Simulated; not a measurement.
## Single-point calculation of Ge16SiH8 (part 1 of 2)

Ge16SiH8 (slab, 25 atoms in the cell), computed with DFT PBE+D3(BJ), scalar-relativistic, plane waves, PAW, no spin polarisation.

The structure derives from an entry of the Crystallography Open Database. It belongs to a series of runs on one base structure; here: the whole at its places in the relaxed adsorbed structure. Figures and captions count atoms from 1; the log counts them from 0 in places.

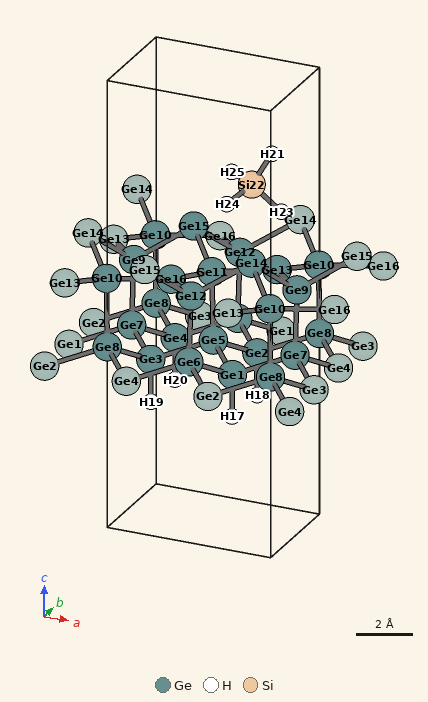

Figure 1. The input geometry (ball-and-stick view of the cell of the calculation, with the vacuum cut short, seen slightly off an axis; neighbours outside the cell are drawn fainter; atoms are numbered from 1 in the order of the input).

**Summary**

```tsv
quantity	value
outcome	converged
electrons treated	236
free energy	−69481.7599 eV
work function, top face	3.95 eV
work function, bottom face	4.44 eV
Fermi energy	−0.780 eV
gap on the k-point mesh	0.15 eV
work function (upper face)	3.95 eV
largest force (length of the vector)	0.120 eV/Å
hardware	4 threads of Intel Xeon (Sapphire Rapids), 32 GiB of memory available, shared host
wall time	19 s (CPU time 75 s)
peak memory	3.7 GiB
```

**Input file**
```yaml
crystal:
  lattice:
    - [8.0601468051, 0.0, 0.0]
    - [-4.0300734025, 6.9802918914, 0.0]
    - [0.0, 0.0, 25.6293764426]
  atoms:
    - { symbol: Ge, position: [0.6666666667, 0.3333333333, 0.3718389334] }
    - { symbol: Ge, position: [0.6666666667, 0.8333333333, 0.3718389334] }
    - { symbol: Ge, position: [0.1666666667, 0.3333333333, 0.3718389334] }
    - { symbol: Ge, position: [0.1666666667, 0.8333333333, 0.3718389334] }
    - { symbol: Ge, position: [0.5, 0.5, 0.4039362921] }
    - { symbol: Ge, position: [0.5, 0.0, 0.4039362921] }
    - { symbol: Ge, position: [0.0, 0.5, 0.4039362921] }
    - { symbol: Ge, position: [0.0, 0.0, 0.4039362921] }
    - { symbol: Ge, position: [0.0179104855, 0.4807633038, 0.5003406552] }
    - { symbol: Ge, position: [-0.0079117173, 0.0118858993, 0.5015451404] }
    - { symbol: Ge, position: [0.4879661455, 0.5104055186, 0.5015190607] }
    - { symbol: Ge, position: [0.517970134, -0.017235941, 0.5010537722] }
    - { symbol: Ge, position: [0.8428483858, 0.6576772109, 0.5108658818] }
    - { symbol: Ge, position: [0.8326868137, 0.1681959392, 0.5504892162] }
    - { symbol: Ge, position: [0.3292646928, 0.6688641628, 0.5506514618] }
    - { symbol: Ge, position: [0.3437160704, 0.1589061922, 0.5064991205] }
    - { symbol: H, position: [0.6634231903, 0.336430189, 0.3110670264] }
    - { symbol: H, position: [0.6684846818, 0.8316471346, 0.3109562247] }
    - { symbol: H, position: [0.168769974, 0.3305112465, 0.3110932946] }
    - { symbol: H, position: [0.1642593849, 0.8357258486, 0.3110609111] }
    - { symbol: H, position: [0.8365095019, 0.5707460147, 0.6832081889] }
    - { symbol: Si, position: [0.721383236, 0.5468120209, 0.6352808689] }
    - { symbol: H, position: [0.8634162889, 0.6777286859, 0.5941077986] }
    - { symbol: H, position: [0.6287372536, 0.346004636, 0.6155888943] }
    - { symbol: H, position: [0.5791954965, 0.6111015496, 0.6433520686] }
basis:
  ecutwfc: 420
kpoints:
  mp_grid: { grid: [3, 3, 1] }
hamiltonian:
  xc: pbe
  dispersion: d3bj
scf:
  occupations: { method: gaussian, width: 0.1 }
output:
  forces: true
  eigenvalues: true
  write_density: true
  volumetric_format: npy
efield:
  axis: 3
  dipole_correction: true
  ramp_width: 0.04
```

Run as:
```bash
dft run input.yaml --threads 4 --pin off --max-ram 10240MiB --backend cpu --events-out ev --progress --plain --runs-dir out
```

**The program's output**
```
Engine: dft, x86_64-unknown-linux-gnu
Pseudopotentials: kind: paw
Pseudopotential: Ge, paw, valence charge 14, recommended cutoff 420 eV (normal), Ge.paw
Pseudopotential: H, paw, valence charge 1, recommended cutoff 420 eV (normal), H.paw
Pseudopotential: Si, paw, valence charge 4, recommended cutoff 420 eV (normal), Si.paw
Functional definition: PBE
  parameter kappa = 0.804
  parameter beta = 0.06672455060314922
  exchange = pbe_x(kappa = kappa, mu = beta*pi^2/3)
  correlation = pbe_c(beta = beta)
Crystal: 25 atoms, lattice volume = 1441.965 Å³
Basis set: ecut = 420 eV, 28327 PW (Γ), exchange–correlation on 108×108×360 points (8 copies of the dense FFT grid, shifted against one another)
Bands: 143, of which v1, the nominal top of the filled ones, is band 118 counted from 1 (117 counted from 0)
Symmetry: 1 space group operations
Space group: P1 (ITA 1), of the structure as read, at distance tolerance 1.1e-4 Å
k-points: 5 of 9 (time reversal used)
Non-local potential: Ge, projectors of the file, l = 0: 2, l = 1: 2, l = 2: 3, l = 3: 1
Non-local potential: H, projectors of the file, l = 0: 2, l = 1: 1
Non-local potential: Si, projectors of the file, l = 0: 2, l = 1: 2, l = 2: 2
PAW form: soft (Blöchl's): semilocal exchange-correlation on the pseudo side does not see the compensation charge
PAW one-centre angular grid: Ge, 590 points (default); XC on 64 Gauss nodes
PAW one-centre angular grid: H, 110 points (default); XC on 64 Gauss nodes
PAW one-centre angular grid: Si, 110 points (default); XC on 64 Gauss nodes
Initial density: superposition of atomic densities (neutral atoms: chi_scale 0, normalization atom), corrected by the library's trained network
Initial wavefunctions: pseudopotential atomic-orbital guess
Functional: x = pbe(κ = 0.804, μ = 0.2195149727645171), c = pbe(β = 0.06672455060314922)
SCF iter   1: F=—  HF=-69481.881074 eV  |F-HF|=—  |Δ(HF+E_count)|=         —  Δρ=2.44e-3  dr2=4.08e-1  ethr=1.77e-3  p=0.049 e·Å  D=6.14e-3 V/Å  ΔV_dip=-0.16 eV  dr2_dipole=1.36e-2  V_vac-E_F(+/−)=4.43/4.59 eV  ⟨swp⟩=6.2  Hψ=2714  notcnv=0  defer=22
efield: sawtooth ramp at fractional position 0.9771 (placed from the atoms, in the widest stretch of the axis that holds none; the zero of the levels goes with the place), width 0.0400; the density the first Hamiltonian is built on has a dipole p = 0.049 e·Å; the dipole correction subtracts the counter field D = 6.14e-3 V/Å, which shifts the + side's vacuum level by -0.16 eV against the − side's; the planar-averaged density in the ramp window peaks in size at 1.3e-5 e/Å³
preconditioner: auto → LDOS  [insulator: Δε(μ)=0.098 eV  Ē_g=21.339 eV  σ=0.100 eV  W_gap=0.51  n_scr=214 (ndim 8)  ℏωp=15.0 eV  f_vac=0.654  D(μ)=2.11/eV (n_scr^D=4)  ε∞_Penn≈1.5  β→1.0]
SCF iter   2: F=—  HF=-69481.830754 eV  |F-HF|=—  |Δ(HF+E_count)|=   5.03e-2  Δρ=2.13e-3  dr2=3.03e-1  ethr=1.73e-4  p=0.259 e·Å  D=3.25e-2 V/Å  ΔV_dip=-0.83 eV  dr2_dipole=4.90e-2  V_vac-E_F(+/−)=3.67/4.51 eV  ⟨swp⟩=3.0  Hψ=1491  notcnv=0  defer=86
SCF iter   3: F=—  HF=-69481.762939 eV  |F-HF|=—  |Δ(HF+E_count)|=   6.78e-2  Δρ=5.29e-4  dr2=1.84e-2  ethr=1.28e-4  p=0.133 e·Å  D=1.67e-2 V/Å  ΔV_dip=-0.43 eV  dr2_dipole=2.67e-3  V_vac-E_F(+/−)=3.99/4.42 eV  ⟨swp⟩=2.4  Hψ=1031  notcnv=0  defer=88
SCF iter   4: F=—  HF=-69481.759976 eV  |F-HF|=—  |Δ(HF+E_count)|=   2.96e-3  Δρ=1.52e-4  dr2=8.49e-4  ethr=7.78e-6  p=0.154 e·Å  D=1.93e-2 V/Å  ΔV_dip=-0.49 eV  dr2_dipole=6.05e-6  V_vac-E_F(+/−)=3.95/4.45 eV  ⟨swp⟩=2.0  Hψ=800  notcnv=0  defer=88
SCF iter   5: F=—  HF=-69481.759917 eV  |F-HF|=—  |Δ(HF+E_count)|=   5.93e-5  Δρ=5.19e-5  dr2=1.07e-4  ethr=3.60e-7  p=0.152 e·Å  D=1.91e-2 V/Å  ΔV_dip=-0.49 eV  dr2_dipole=4.61e-8  V_vac-E_F(+/−)=3.95/4.44 eV  ⟨swp⟩=2.0  Hψ=1218  notcnv=0  defer=88
SCF iter   6: F=—  HF=-69481.759941 eV  |F-HF|=—  |Δ(HF+E_count)|=   2.37e-5  Δρ=2.16e-5  dr2=2.76e-5  ethr=4.54e-8  p=0.151 e·Å  D=1.89e-2 V/Å  ΔV_dip=-0.49 eV  dr2_dipole=4.83e-6  V_vac-E_F(+/−)=3.95/4.44 eV  ⟨swp⟩=3.0  Hψ=1246  notcnv=0  defer=88
SCF iter   7: F=—  HF=-69481.759877 eV  |F-HF|=—  |Δ(HF+E_count)|=   6.42e-5  Δρ=9.35e-6  dr2=2.53e-6  ethr=1.17e-8  p=0.152 e·Å  D=1.91e-2 V/Å  ΔV_dip=-0.49 eV  dr2_dipole=1.58e-8  V_vac-E_F(+/−)=3.95/4.44 eV  ⟨swp⟩=2.0  Hψ=820  notcnv=0  defer=89
SCF iter   8: F=—  HF=-69481.759879 eV  |F-HF|=—  |Δ(HF+E_count)|=   2.68e-6  Δρ=3.31e-6  dr2=2.88e-7  ethr=1.07e-9  p=0.152 e·Å  D=1.90e-2 V/Å  ΔV_dip=-0.49 eV  dr2_dipole=1.98e-9  V_vac-E_F(+/−)=3.95/4.44 eV  ⟨swp⟩=3.0  Hψ=1277  notcnv=0  defer=89
SCF iter   9: F=-69481.759880 eV  HF=-69481.759880 eV  |F-HF|=1.07e-7  |Δ(HF+E_count)|=   3.85e-7  Δρ=1.01e-6  dr2=1.99e-8  ethr=4.24e-11  p=0.152 e·Å  D=1.90e-2 V/Å  ΔV_dip=-0.49 eV  dr2_dipole=2.68e-14  V_vac-E_F(+/−)=3.95/4.44 eV  ⟨swp⟩=16.0  Hψ=3322  notcnv=0
SCF 1 converged in 9 iterations: F = -69481.759880 eV  dr2 = 1.99e-8
  greatest PAW one-centre occupation: 0.998 electrons in one spin orbital (limit 2), on the Ge atom at site 13 (counted from 0), in its partial waves of l = 2
SCF converged after 9 iterations
Free energy (F): -69481.759880 eV
Harris-Foulkes:  -69481.759880 eV  (|F-HF|=1.07e-7)
Internal energy: -69481.751332 eV  (E = F + TS)
E sigma→0 (E₀):  -69481.755606 eV
Entropy (-TS):   -0.008548 eV (-0.342 meV/atom)
Fermi energy:    -0.780462 eV
Dipole field:    D = 0.019037 V/Å  (p = 0.151699 e·Å, saw-weighted, corrected)
Work function:   Φ+ = 3.9514 eV   Φ− = 4.4393 eV
Levels:          The Fermi level and band energies are counted from a zero that moves with the ramp; work functions are not
--- Per-component energies (eV) ---
  E_band       = -4485.843811
  E_kinetic    = 1917.189137
  E_local      = -248807.654836  (includes V_loc(G=0)·N_el)
  E_nonlocal   = 6724.352641
  E_hartree    = 120915.955126
  E_xc         = -1327.921723
  E_vxc        = -1161.173829  (∫ρ·V_xc dr)
  E_paw        = -32824.327825  (= ΣΔE_a)
  E_vpaw       = -4995.229533  (= ΣTr[D̂ρ^β])
  E_aug_tail   = -0.005262  (compensation charges beyond the density's cutoff)
  E_efield     = 0.001444  (sawtooth field / dipole correction)
  E_vefield    = 4.796442  (∫n·V_field dr)
  E_ewald      = 83924.525138
  E_disp       = -3.865173  (pairwise vdW)
  E_smearing   = -0.008548  (= −TS)
  E_closure    = 0.000000  (closes the sum)
  Σ components = -69481.759880   (vs F -69481.759880, Δ=0.00e0)
--- Forces (eV/Å), atoms counted from 1 ---
  atom   1  Ge    -0.00776713    -0.01381873     0.11608767
  atom   2  Ge    -0.01572113     0.01120146     0.01209110
  atom   3  Ge    -0.01936361     0.01574105     0.05536344
  atom   4  Ge     0.00719744     0.01625555     0.11906930
  atom   5  Ge     0.03002052    -0.03782828    -0.08666848
  atom   6  Ge    -0.04656277     0.03836212    -0.03404077
  atom   7  Ge    -0.00651392    -0.00500031    -0.09343881
  atom   8  Ge     0.05945324    -0.02746104    -0.08955145
  atom   9  Ge    -0.00027306    -0.00237224    -0.00155484
  atom  10  Ge    -0.00088922     0.00198333     0.00172581
  atom  11  Ge    -0.00000126    -0.00084694    -0.00052000
  atom  12  Ge     0.00072369     0.00238946    -0.00046716
  atom  13  Ge     0.00030359     0.00151184    -0.00151470
  atom  14  Ge     0.00014401     0.00010550     0.00083279
  atom  15  Ge     0.00034597    -0.00015661    -0.00060315
  atom  16  Ge    -0.00134494    -0.00078843     0.00074785
  atom  17  H     -0.00001138     0.00017919     0.00031883
  atom  18  H     -0.00001119     0.00013265     0.00001806
  atom  19  H      0.00001507    -0.00006376    -0.00003014
  atom  20  H     -0.00023529     0.00027782    -0.00014849
  atom  21  H     -0.01209331    -0.00094139    -0.02274472
  atom  22  Si    -0.01325477    -0.02526468     0.01516430
  atom  23  H     -0.00057963    -0.00026276     0.00224848
  atom  24  H     -0.00136837     0.03170520     0.01048260
  atom  25  H      0.02779928    -0.00503389    -0.00290313
  max |Σ_I F_I| component: 3.56e-5 eV/Å
--- Band table (eV; the first three rows and the last of 5) ---
```
